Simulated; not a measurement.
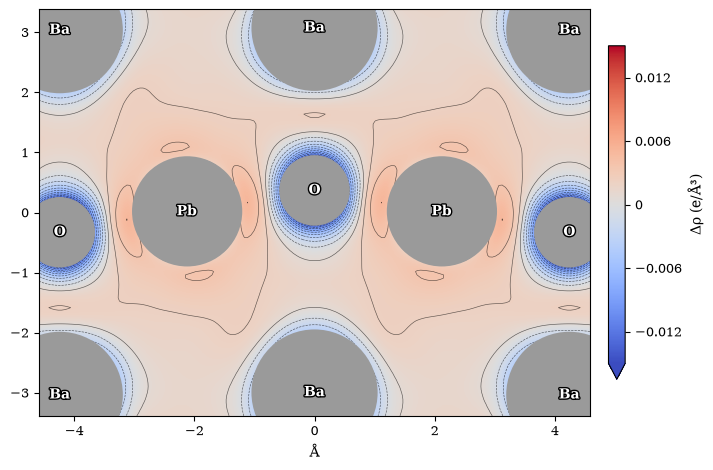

BaPbO₃: difference of two self-consistent densities at the same geometry, ρ(PBEsol) − ρ(PBE), on the (101̄) plane of the conventional cell. Grey discs cover the cores, where the PAW densities can't be compared. Cores are masked to 1.0 Å (Ba), 0.9 Å (Pb) and 0.6 Å (O).

Space group C2/m. Spin-orbit coupling, left out here, splits and shifts the levels of such heavy elements, by tenths of an eV up to several eV.

Both runs: unnamed code, scalar-relativistic, plane waves and PAW, same cutoff, k-points and PAW files (made with PBE).

> How does the change of level move the electrons?

Against PBE, and outside the masked cores, the largest gain lies in the shortest O–Pb contact, between the masked cores, and the largest loss lies at the edge of the masked core of O. Bader charges are Ba +1.55, Pb +2.03 and O −1.19 e with PBE and Ba +1.54, Pb +2.00 and O −1.18 e with PBEsol. At this volume the pressure is 7 GPa with PBE and 1 GPa with PBEsol.

Time and hardware: of two timed runs behind this (inputs of 10 atoms), the shorter took 93 s of wall time and the longer 99 s, on 2 threads of Arm Neoverse N1. The hosts were shared, and the program was a development build.
